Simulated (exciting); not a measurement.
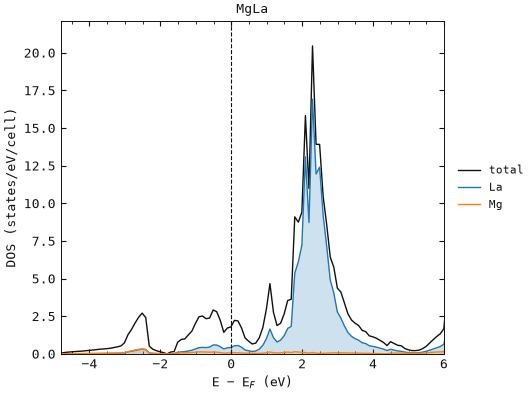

Density of states. Energies are counted from the Fermi level. The partial curves are projected inside the muffin-tin spheres; the rest of the total lies in parts that aren't drawn and between the spheres.

Input of the run:

run_exciting.py:
```python
import subprocess
import xml.etree.ElementTree as ET
from ase.io import read
from ase.units import Bohr

atoms = read("POSCAR")
rmt = {'La': 2.3, 'Mg': 2.0}  # bohr
tasks = """
<groundstate do="fromscratch" ngridk="7 7 7" rgkmax="7.3" gmaxvr="14" lmaxapw="10" lmaxmat="10" lmaxvr="8" xctype="GGA_PBE_SOL" stype="Fermi Dirac" swidth="0.00367493" nempty="16" ValenceRelativity="iora*" epsengy="1e-05" epspot="1e-05" maxscl="60" outputlevel="low"/>
<properties>
  <bandstructure>
    <plot1d>
      <path steps="120">
        <point coord="0 0 0" label="G"/>
        <point coord="0 0.5 0" label="X"/>
        <point coord="0.5 0.5 0" label="M"/>
        <point coord="0 0 0" label="G"/>
        <point coord="0.5 0.5 0.5" label="R"/>
        <point coord="0 0.5 0" label="X" breakafter="true"/>
        <point coord="0.5 0.5 0" label="M"/>
        <point coord="0.5 0.5 0.5" label="R"/>
      </path>
    </plot1d>
  </bandstructure>
  <dos nwdos="300" winddos="-0.6 0.5" inttype="tetra" ngrdos="100" nsmdos="0" lmirep="true"/>
</properties>
"""

root = ET.Element("input")
ET.SubElement(root, "title").text = "LaMg"
structure = ET.SubElement(root, "structure", speciespath="./", tshift="false")
crystal = ET.SubElement(structure, "crystal", scale="1.0")
for vector in atoms.cell / Bohr:
    ET.SubElement(crystal, "basevect").text = " ".join(f"{x:.12f}" for x in vector)
symbols = atoms.get_chemical_symbols()
for element in dict.fromkeys(symbols):
    species = ET.SubElement(structure, "species", speciesfile=element + ".xml", rmt=str(rmt[element]))
    for symbol, position in zip(symbols, atoms.get_scaled_positions(wrap=False)):
        if symbol == element:
            ET.SubElement(species, "atom", coord=" ".join(f"{x:.12f}" for x in position))
root.extend(ET.fromstring("<tasks>" + tasks + "</tasks>"))
ET.indent(root)
ET.ElementTree(root).write("input.xml")
subprocess.run(["exciting_smp"], check=True)
```

POSCAR:
```
LaMg
1.0
    3.7995959467      0.0000000000      0.0000000000
    0.0000000000      3.7995959467      0.0000000000
    0.0000000000      0.0000000000      3.7995959467
La Mg
1 1
Direct
    0.5000000000      0.5000000000      0.5000000000
    0.0000000000      0.0000000000      0.0000000000
```

System: CsCl-type MgLa, space group Pm-3m (No. 221), 2 atoms in the cell, volume scaled by a factor 0.88.

Method: PBEsol, all-electron LAPW+lo, shipped species files, valence relativity iora*, no spin polarisation, no spin-orbit coupling, 7×7×7 k mesh, Fermi-Dirac smearing of 0.1 eV (exciting sodium).

Metal or insulator, and how many states lie at the Fermi level?

It is a metal. The density of states at the Fermi level is about 1.9 per eV and cell (mean within 0.25 eV), or 0.94 per atom.

Where is the tallest peak in the window, and which states make it?

The tallest peak in the window is at 2.3 eV; by projected weight it is La almost alone (inside the spheres).

Spin-orbit coupling is left out, which matters for La.

Timing: the PBEsol band structure behind this (2 atoms in its input) took 90 s (wall time) on one thread of AMD EPYC 7R43 (Zen 3). The host was shared with other jobs, which can slow a run.
